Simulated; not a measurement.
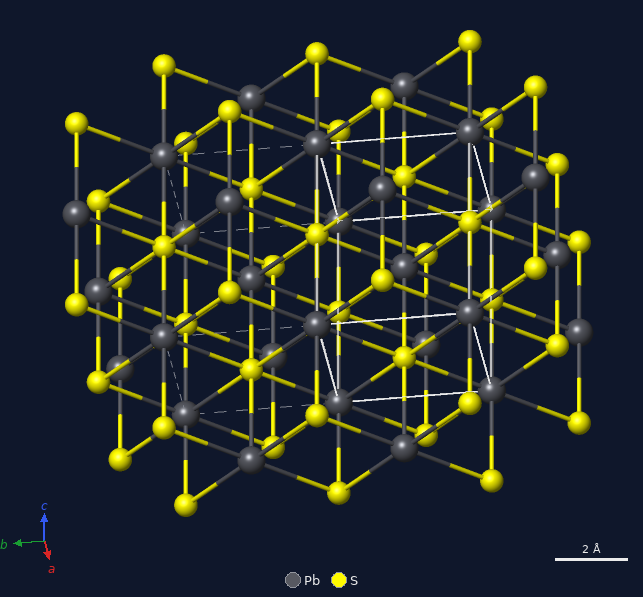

Drawn in the ball-and-stick manner and seen from a general direction. The drawing covers 1×2×1 cells, and the solid lines enclose one conventional unit cell. Atoms outside the box are added where they are bonded to one inside. Cell: a = 4.099 Å, b = 4.303 Å, c = 5.941 Å, α = 90.00°, β = 90.00°, γ = 90.00°.

State composition, symmetry and coordination.

Formula: PbS. The structure has Immm (No. 71) symmetry and a body-centred orthorhombic lattice. Cell content 2 Pb, 2 S; Z = 2. Pb bonds to six S in an octahedral arrangement at about 3.0 Å. About every S there are six Pb in an octahedral arrangement at about 3.0 Å. The bonds build a three-dimensional framework.

Source of the structure: a structure based on an entry of the Crystallography Open Database. The cell was then strained or its atoms displaced on purpose. The program was used for an electronic-structure calculation on it.

The PBE single point behind this (2 atoms in its input) took 1 s of wall time on 4 threads of Arm Neoverse V2, with a peak memory of 0.37 GiB. The host was shared, and the program was a development build.
